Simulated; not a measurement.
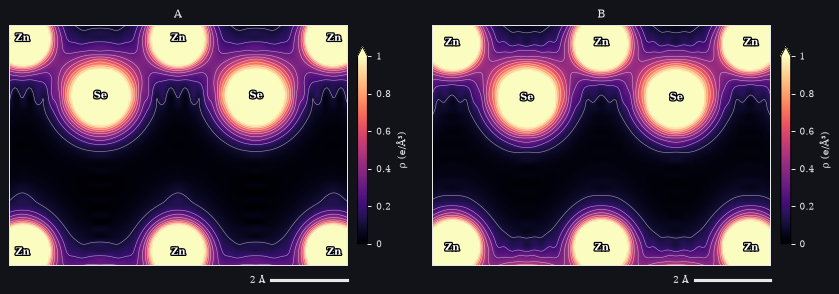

ZnSe. The valence pseudo-density of two cells that differ in size, on the (010) plane of each (indices in the axes of the calculation cell), at one length scale and on one colour scale; one has 21.3 and the other 24.1 Å³ an atom.

A point of a scan over the structure, not its minimum; a cell that goes back to a database of computed crystals (as listed there, or changed since), not necessarily the ambient phase; PAW files of the earlier set (soft_1).

Method: DFT PBEsol, scalar-relativistic, plane waves, PAW.

In a PAW calculation such maps are meaningful between the atoms, not at the nuclei.

The larger cell:

```
CELL_PARAMETERS angstrom
4.12677 0.00000 0.00000
0.00000 4.12677 0.00000
0.00000 0.00000 5.66686
ATOMIC_POSITIONS crystal
Zn 0.00000 0.99446 0.00000
Zn 0.50000 0.50554 0.00000
Se 0.00000 0.50339 0.26817
Se 0.50000 0.99661 0.73183
```

The smaller cell: a = 3.959 Å, b = 3.959 Å, c = 5.436 Å, α = 90.00°, β = 90.00°, γ = 90.00°.

> Which panel shows the smaller cell, and what does the compression change?

Panel B is the smaller cell, by 12 % in volume. From the larger cell to the smaller, one Zn–Se contact goes from 2.56 to 2.46 Å, and the density at its midpoint from 0.38 to 0.45 e/Å³; the pressure goes from −4.0 to 3.6 GPa; the Kohn–Sham gap goes from 1.6 eV to 1.8 eV.

Cost: of two timed runs behind this (PBEsol single point; inputs of 4 atoms), the shorter needed 22 s of wall time and the longer 49 s, on 2 threads of Arm Neoverse N1. Launch command: `dft run input.yaml --threads 2 --pin off --max-ram 4096MiB --backend cpu --events-out ev --progress --plain --runs-dir out`. The hosts were shared, so the times are rough. The program was a development build.
